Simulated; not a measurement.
Consider Ti3C2.

Input

```
crystal:
  lattice:
    - [3.0066501008, 0.0, 0.0]
    - [-1.5033250504, 2.6038353676, 0.0]
    - [0.0, 0.0, 14.7762782957]
  atoms:
    - { symbol: Ti, position: [0.3333333333, 0.6666666667, 0.8424415582] }
    - { symbol: Ti, position: [0.6666666667, 0.3333333333, 0.3424415582] }
    - { symbol: Ti, position: [0.6666666667, 0.3333333333, 0.1575584418] }
    - { symbol: Ti, position: [0.3333333333, 0.6666666667, 0.6575584418] }
    - { symbol: Ti, position: [0.0, 0.0, 0.0] }
    - { symbol: Ti, position: [0.0, 0.0, 0.5] }
    - { symbol: C, position: [0.6666666667, 0.3333333333, 0.9136207614] }
    - { symbol: C, position: [0.3333333333, 0.6666666667, 0.4136207614] }
    - { symbol: C, position: [0.6666666667, 0.3333333333, 0.5863792386] }
    - { symbol: C, position: [0.3333333333, 0.6666666667, 0.0863792386] }
basis:
  ecutwfc: 500
kpoints:
  mp_grid: { grid: [12, 12, 4] }
hamiltonian:
  xc: r2scan
scf:
  occupations: { method: gaussian, width: 0.1 }
output:
  forces: true
  stress: true
  eigenvalues: true
  write_density: true
  write_potential: true
  elf: true
  volumetric_format: npy
relax:
  adjacent_minimum: "off"
  f_tol: 0.008
  max_steps: 50
  cell: { stress_tol: 0.08, p_target: 10.0 }
```

Run with:

```sh
dft run input.yaml --threads 2 --pin off --max-ram 5120MiB --backend cpu --events-out ev --progress --plain --runs-dir out
```

Below, planes, directions and counts refer to the conventional cell (a = 3.01 Å, b = 3.01 Å, c = 14.75 Å, α = 90.00°, β = 90.00°, γ = 120.00°).

The fields are those of the relaxed geometry.

Space group P6₃/mmc; a cell that goes back to a database of computed crystals (as listed there, or changed since), not necessarily the ambient phase; computed pressure about 10 GPa in this cell; computed without spin polarisation.

Level of theory: DFT r2SCAN, scalar-relativistic, plane waves, PAW.

Q: Predict the valence pseudo-density and electron localisation function between the atoms.

A: Ti–Ti (2.68 Å): ρ at the midpoint is about 0.14 e/Å³; the ELF is about 0.05 at the midpoint: no localised pair shows between them.
Ti–Ti (3.01 Å): ρ is about 0.22 e/Å³ halfway; the ELF is about 0.35 at the midpoint.

Q: Metal or insulator at this level of theory?

A: It is metallic or semimetallic at this level of theory: no gap opens.

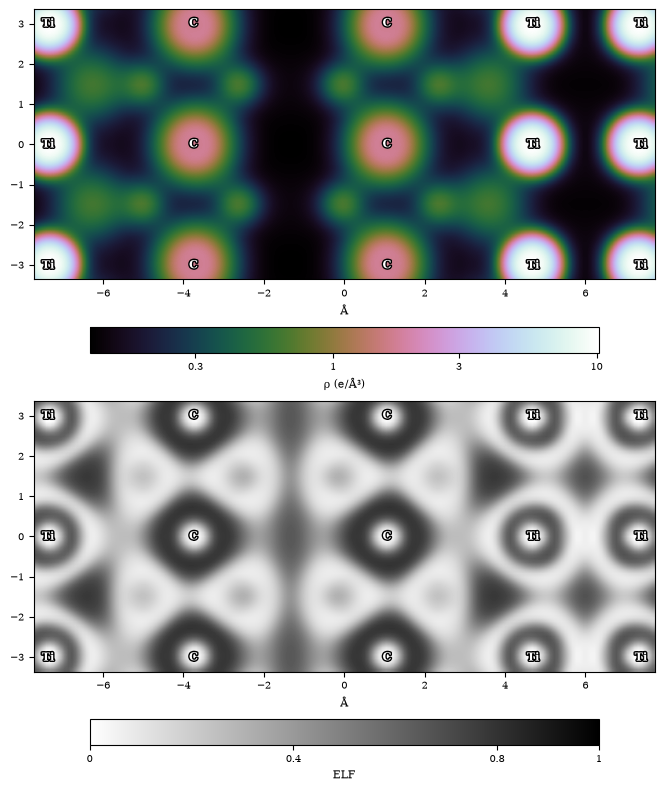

Computed valence pseudo-density and electron localisation function on the (11̄0) plane of the conventional cell, in this order. Atoms just off the plane (Ti, 0.9 Å away and C, 0.9 Å away) can leave unmarked features too.

Core electrons are frozen (PAW), and the valence fields are smoothed inside the atomic spheres.

Timing: the run behind this (10 atoms in its input) took 4.4 min (wall time) on 2 threads of AMD EPYC (Zen 3), with a peak memory of 0.96 GiB. The host was shared, so the time is rough. The program was a development build.
